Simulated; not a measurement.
## CsSrBr$_{3}$: an electron-density study

Space group Pnma. The cell comes from a database of computed structures, not from a measurement.

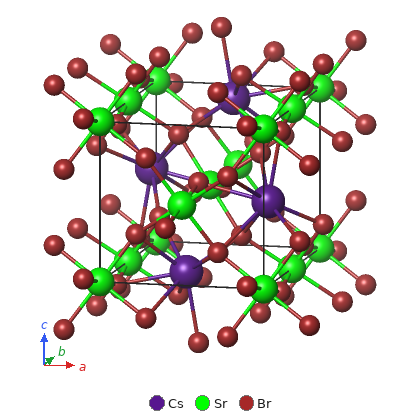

The conventional cell.

Input file:

```
crystal:
  lattice:
    - [8.50669965, 0.0, 0.0]
    - [0.0, 11.79237493, 0.0]
    - [0.0, 0.0, 8.21232242]
  atoms:
    - { symbol: Cs, position: [0.44161822, 0.25, 0.01934604] }
    - { symbol: Cs, position: [0.55838178, 0.75, 0.98065396] }
    - { symbol: Cs, position: [0.05838178, 0.75, 0.51934604] }
    - { symbol: Cs, position: [0.94161822, 0.25, 0.48065396] }
    - { symbol: Sr, position: [0.0, 0.0, 0.0] }
    - { symbol: Sr, position: [0.5, 0.0, 0.5] }
    - { symbol: Sr, position: [0.0, 0.5, 0.0] }
    - { symbol: Sr, position: [0.5, 0.5, 0.5] }
    - { symbol: Br, position: [0.20607051, 0.04124539, 0.29647543] }
    - { symbol: Br, position: [0.79392949, 0.95875461, 0.70352457] }
    - { symbol: Br, position: [0.29392949, 0.95875461, 0.79647543] }
    - { symbol: Br, position: [0.79392949, 0.54124539, 0.70352457] }
    - { symbol: Br, position: [0.70607051, 0.04124539, 0.20352457] }
    - { symbol: Br, position: [0.20607051, 0.45875461, 0.29647543] }
    - { symbol: Br, position: [0.70607051, 0.45875461, 0.20352457] }
    - { symbol: Br, position: [0.29392949, 0.54124539, 0.79647543] }
    - { symbol: Br, position: [0.51591248, 0.25, 0.58015267] }
    - { symbol: Br, position: [0.48408752, 0.75, 0.41984733] }
    - { symbol: Br, position: [0.98408752, 0.75, 0.08015267] }
    - { symbol: Br, position: [0.01591248, 0.25, 0.91984733] }
basis:
  ecutwfc: 420
  fft_grid_basis: typed
kpoints:
  mp_grid: { grid: [4, 2, 4] }
hamiltonian:
  xc: pbe
  pseudopotentials: { kind: paw }
scf:
  occupations: { method: gaussian, width: 0.05 }
output:
  forces: true
  stress: true
  eigenvalues: true
  bader: true
  write_density: true
  volumetric_format: npy
  elf: true
```

Run with:

```sh
dft run input.yaml --threads 4 --pin off --max-ram 8192MiB --backend cpu --events-out ev --progress --plain --runs-dir out
```

The picture shows the conventional cell (a = 8.51 Å, b = 11.79 Å, c = 8.21 Å, α = 90.00°, β = 90.00°, γ = 90.00°).

Level of theory: DFT PBE, scalar-relativistic, plane waves, PAW.

Core electrons are frozen (PAW), so the maps are meaningful between the atoms, not at the nuclei.

Part 1: Bonding charge

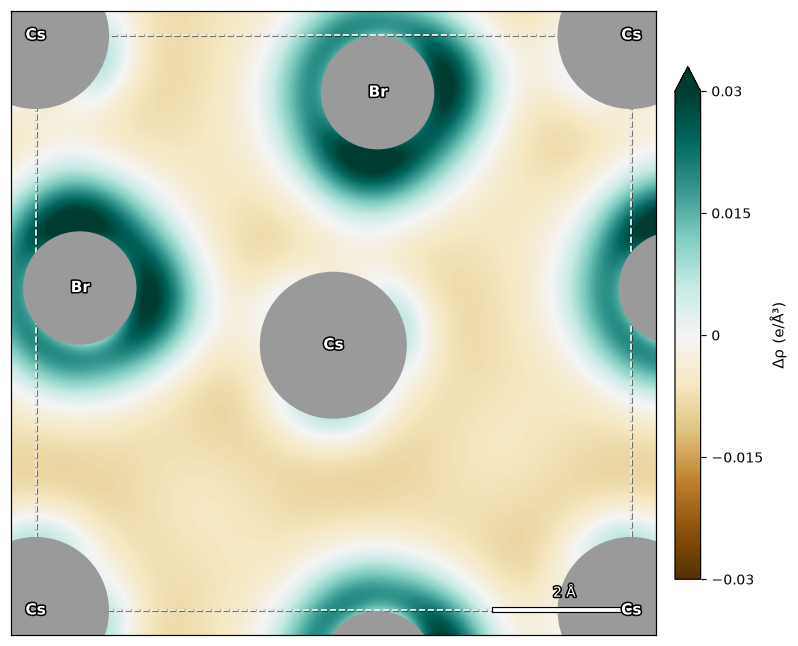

*Deformation density (self-consistent density less superposed neutral spherical atoms): a map on the (010) plane of the conventional cell, with grey discs over the atomic cores. Cores are masked to 1.0 Å (Cs), 1.0 Å (Sr) and 0.8 Å (Br).*

> Read the map: where is density gained and where lost?

Br–Sr (3.02 Å): Δρ is +0.03 e/Å³ at the midpoint (this contact isn't in the plane drawn).
Over the whole cell, outside the masked cores, the largest gain, 0.05 e/Å³, lies 1.0 Å from a bromine nucleus, and the largest loss, 0.02 e/Å³, lies 1.6 Å from a strontium nucleus.
In all about 0.19 e an atom is rearranged against the free atoms.
Bader charges: Cs +0.85, Sr +1.55 and Br −0.80 e.

Part 2: States by energy

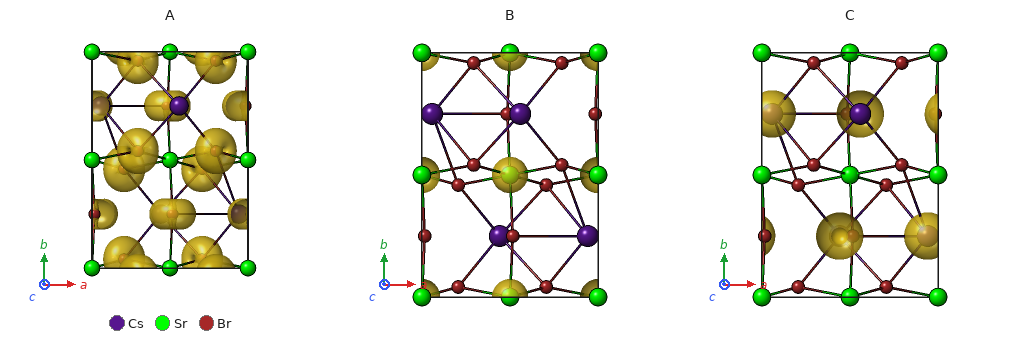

CsSrBr$_{3}$: densities of the states in three energy windows, as isosurfaces (each at a level of its own) in the conventional cell.

> The windows, about the valence-band maximum, are −15.23 to −15.05 eV, −6.20 to −6.06 eV and −0.6 to 0.0 eV. Which panel shows which?

Panel A: −0.6 to 0.0 eV, the top of the valence band, mainly Br 4p (over 95 %).
Panel B: −15.23 to −15.05 eV, a separate group of bands (semicore or deep states), mainly Sr 4p (95 %).
Panel C: −6.20 to −6.06 eV, a separate group of bands, mainly Cs 5p (over 95 %).
The characters are Löwdin shares on a minimal set of atomic orbitals.

Part 3: Change of volume

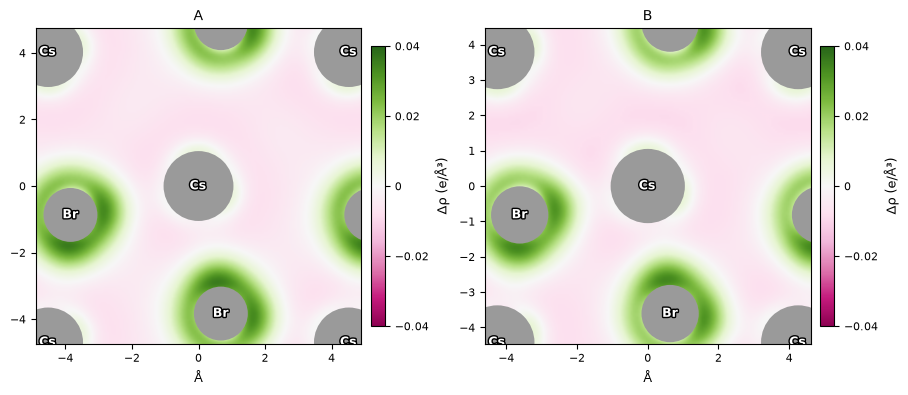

CsSrBr$_{3}$: deformation density on the (010) plane of the conventional cell at two volumes, with the same fractional coordinates and one colour scale. Grey discs cover the cores.

> Which panel is the larger cell, by how much, and what changes?

A is the larger cell: A has 120 % of the volume of B.
The pressure is 0.5 GPa in B and −2.0 GPa in A.
Bader charges in B: Cs +0.85, Sr +1.55 and Br −0.80 e; in A: Cs +0.88, Sr +1.60 and Br −0.83 e.
The rearranged charge is 0.19 e an atom in B and 0.21 e in A.

Part 4: Doping

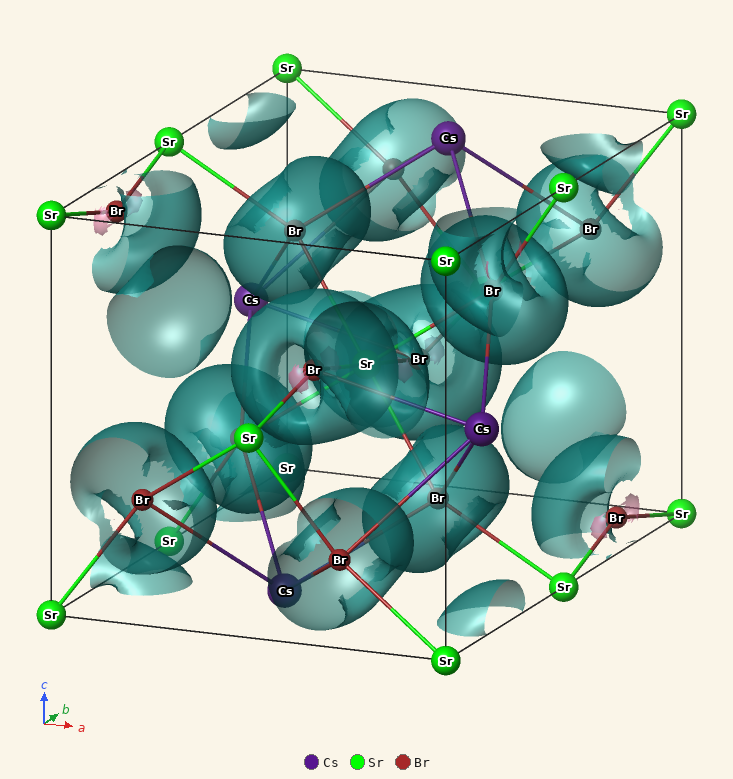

Where the hole sits when 1 electron is taken from the 20-atom cell of the calculation (uniform compensating background, atoms fixed); the change of density for each carrier, counted positive where the carrier is: teal surfaces at +0.002 and pink ones at −0.002 1/Å³, in the conventional cell seen slightly off an axis (the regions close to the nuclei are left out). Cores are masked to 1.0 Å (Cs), 1.0 Å (Sr) and 0.8 Å (Br).

> On which atoms does the carrier sit?

Summed over atomic cells sized by the Bader volumes, the hole divides as Br about 90 %, Cs about 10 % and Sr little; the most favoured element is Br, which fills 70 % of the volume.
- Over the whole cell, outside the cores, it is densest at the edge of the masked core of Br.
- The counter-flow of charge adds up to under 0.1 e for each carrier.
- These are shares of the net change, screening included; the states that take the carrier can be more concentrated.

Part 5: Putting it together

The hole favours Br (90 % of it on 70 % of the volume), in line with the top of the valence band, which is mainly Br 4p. A carrier enters the states at the band edge, and screening then spreads part of it over the cell. The two pressures give a mean stiffness −ΔP/Δln V of about 13 GPa over this range, with the atoms held at their fractional positions.

Run times: 110 s (base cell), 67 s (state densities), 2.1 min (scaled cell) and 100 s (hole), on 4 threads of Arm Neoverse N1 (shared host).
